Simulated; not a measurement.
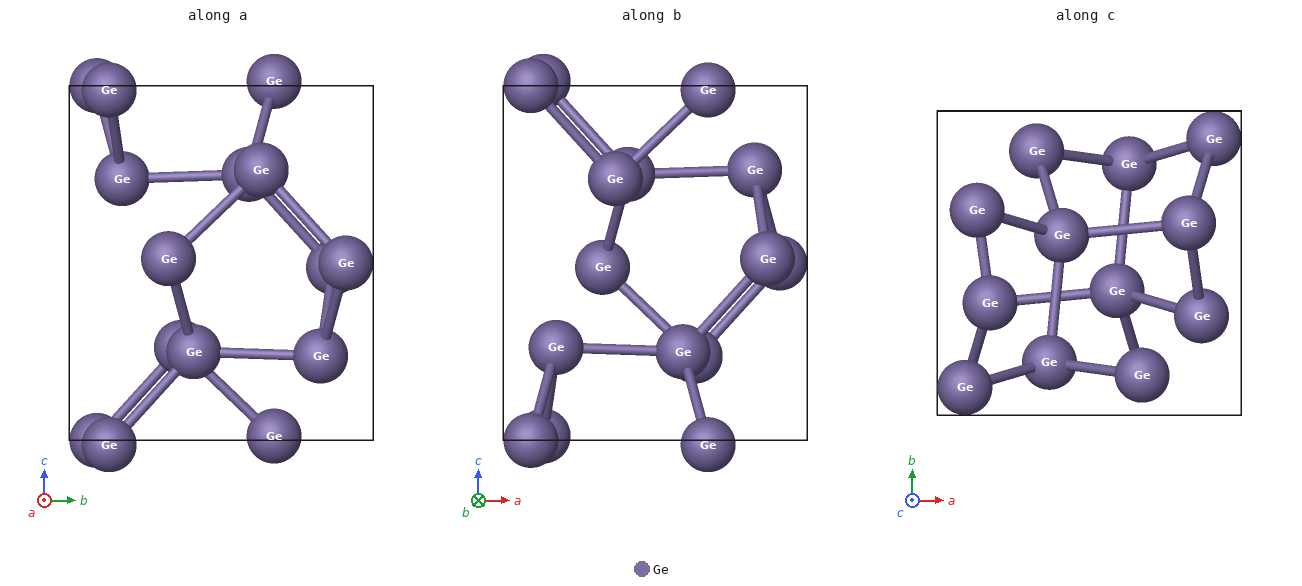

The image is a ball-and-stick drawing of a crystal, viewed along the a axis, along the b axis and along the c axis. The edges of the conventional unit cell are marked.

Connected in the drawing: Ge–Ge up to 2.76 Å (cut-off distances).

How many atoms does the box hold, once sharing is allowed for?

Answer. 12 (germanium), counting shared atoms by their share.

What are the crystal system and the lattice centring?

Answer. Primitive tetragonal.

What kind of network do the bonds form?

Answer. The bonds build a three-dimensional framework.

Starting structure: a structure based on an entry of the Crystallography Open Database. It was relaxed at fixed volume with the program, DFT PBEsol, scalar-relativistic, plane waves, PAW.

Cost: a run of the PBEsol fixed-volume relaxation behind this (12 atoms in its input) needed 3.4 min on 2 threads of Arm Neoverse V2, with a peak memory of 0.96 GiB. The host was shared, and the program was a development build.
